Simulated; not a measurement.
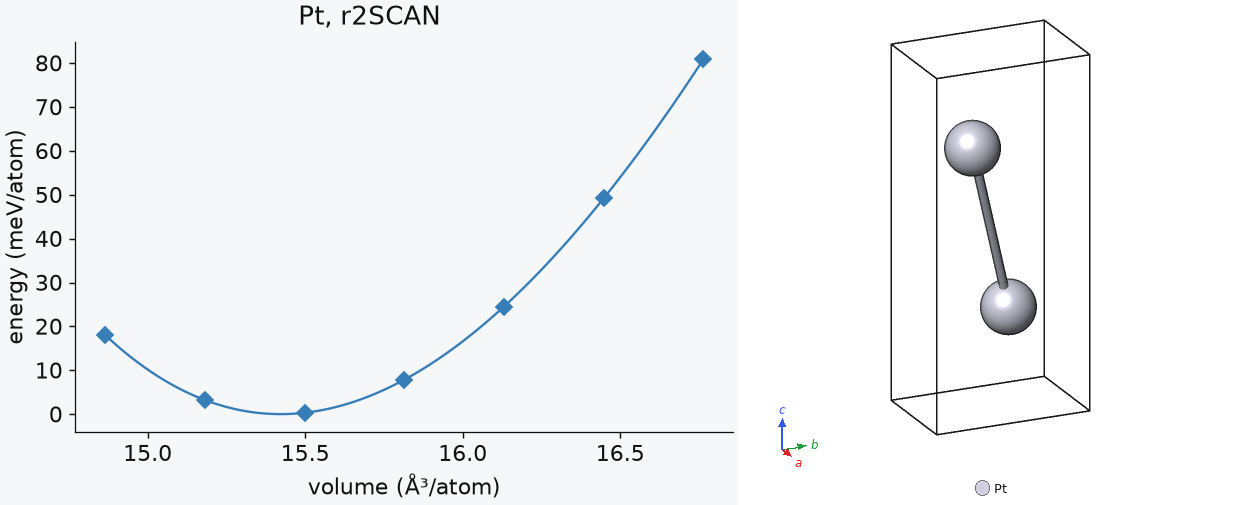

The figure shows the energy against volume for Pt, space group P6_3/mmc (No. 194). The conventional cell is drawn beside the plot.

The given structure:
```
Pt
1.0
     2.76067    0.00000    0.00000
    -1.38033    2.39081    0.00000
     0.00000    0.00000    4.79213
Pt
2
Direct
  0.33333 0.66667 0.25000
  0.66667 0.33333 0.75000
```

Calculation: plane-wave DFT, no spin polarisation; energies at scaled volumes of the given cell, shape and fractions fixed, counted from the fit's minimum, third-order Birch-Murnaghan fit. Level: r2SCAN.

k mesh 11×11×6; occupations Fermi–Dirac; smearing width 0.05 eV; potentials built-in PAW; wave cutoff 500 eV; density cutoff 2000 eV.

This calculation gives: equilibrium volume 15.42 Å³/atom and bulk modulus 266 GPa.

Now the level changes from r2SCAN to LDA. The second calculation uses wave cutoff 420.0 eV. How do these quantities change?

The equilibrium volume falls from 15.42 to 14.88 Å³/atom (−3.5 %) and the bulk modulus rises from 266 to 301 GPa (+13 %).

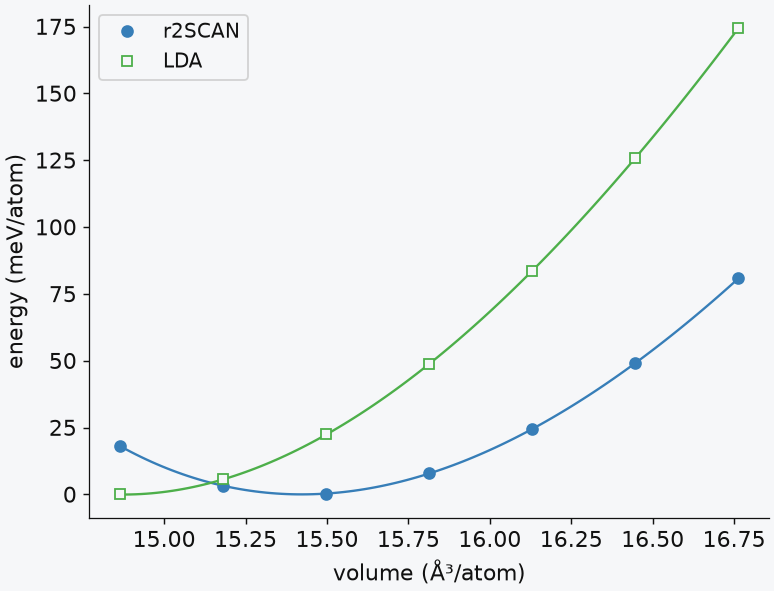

The two results together.

For r2SCAN, limits of the calculation: spin-orbit coupling left out, heavy elements; shape and atomic fractions are frozen while scaling, which makes layered, chain and framework solids too stiff.

For LDA, limits of the calculation: the fit and the printed pressures don't fully agree, or the minimum lies near the end of the range; spin-orbit coupling left out, heavy elements; shape and atomic fractions are frozen while scaling, which makes layered, chain and framework solids too stiff.

V0 and the bulk modulus come from third-order Birch–Murnaghan fits.

Wall time of the runs with 2 atoms in the input: LDA single point (7 runs), 1.6 to 2.5 s each on one thread; r2SCAN single point (7 runs), 2.6 to 3.5 s each on 2 threads; LDA equation of state, 14 s on one thread; r2SCAN equation of state, 21 s on 2 threads. They ran on Arm Neoverse V2 or Intel Xeon at 2.3 GHz. Each time covers all that its run computed. The hosts were shared, and the program was a development build.
